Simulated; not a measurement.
Structure data:

```cif
data_structure
_symmetry_space_group_name_H-M 'P 1'
_symmetry_Int_Tables_number 1
_cell_length_a 3.8544
_cell_length_b 4.2673
_cell_length_c 39.2235
_cell_angle_alpha 90.000
_cell_angle_beta 90.000
_cell_angle_gamma 90.000
_cell_volume 645.15
loop_
_atom_site_label
_atom_site_type_symbol
_atom_site_fract_x
_atom_site_fract_y
_atom_site_fract_z
_atom_site_occupancy
Ge1 Ge 0.75000 0.60693 0.19121 1
Se1 Se 0.25000 0.00620 0.19802 1
Se2 Se 0.75000 0.50620 0.25580 1
Ge2 Ge 0.25000 0.10693 0.26261 1
Ge3 Ge 0.75000 0.89307 0.32776 1
Se3 Se 0.25000 0.49380 0.33457 1
Se4 Se 0.75000 0.99380 0.39234 1
Ge4 Ge 0.25000 0.39307 0.39916 1
Ge5 Ge 0.75000 0.60693 0.46430 1
Se5 Se 0.25000 0.00620 0.47111 1
Se6 Se 0.75000 0.50620 0.52889 1
Ge6 Ge 0.25000 0.10693 0.53570 1
Ge7 Ge 0.75000 0.89307 0.60084 1
Se7 Se 0.25000 0.49380 0.60766 1
Se8 Se 0.75000 0.99380 0.66543 1
Ge8 Ge 0.25000 0.39307 0.67224 1
Ge9 Ge 0.75000 0.60693 0.73739 1
Se9 Se 0.25000 0.00620 0.74420 1
Se10 Se 0.75000 0.50620 0.80198 1
Ge10 Ge 0.25000 0.10693 0.80879 1
```

> Before looking at a picture, describe the arrangement of atoms.

The solid is GeSe. With Z = 10, the cell contains 10 Ge, 10 Se. Ge is surrounded by three Se in a trigonal pyramidal arrangement at 2.57 to 2.59 Å. Around each Se lie three Ge in a trigonal pyramidal arrangement at 2.57 to 2.59 Å. The bonds build GeSe layers parallel to (001).

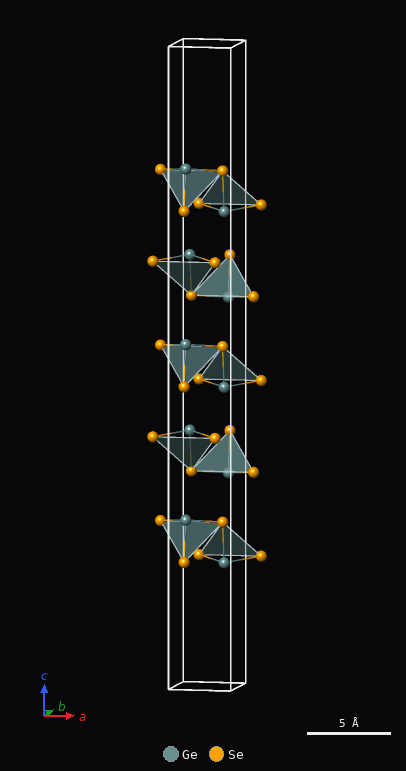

This polyhedral model is shown slightly off an axis. Lines trace the edges of the simulation cell. Some atoms of the next cells are drawn as well. Colours: germanium teal, selenium orange.

Its origin is a structure as deposited in the Crystallography Open Database, from which, or from its relaxed cell, a slab was cut. Earlier steps of the study, as a rule a relaxation of our own, may have changed the cell and positions, so they can lie some per cent off the listed ones. The program was used for an electronic-structure calculation on it.

Cost: a run of the PBEsol single point behind this (20 atoms in its input) took 4.7 min (wall time) on 2 threads of Arm Neoverse V2, with a peak memory of 2.8 GiB. Command: `dft run input.yaml --threads 2 --pin off --max-ram 5120MiB --backend cpu --events-out ev --progress --plain --runs-dir out`. The host was shared, so the time is rough. The program was a development build.
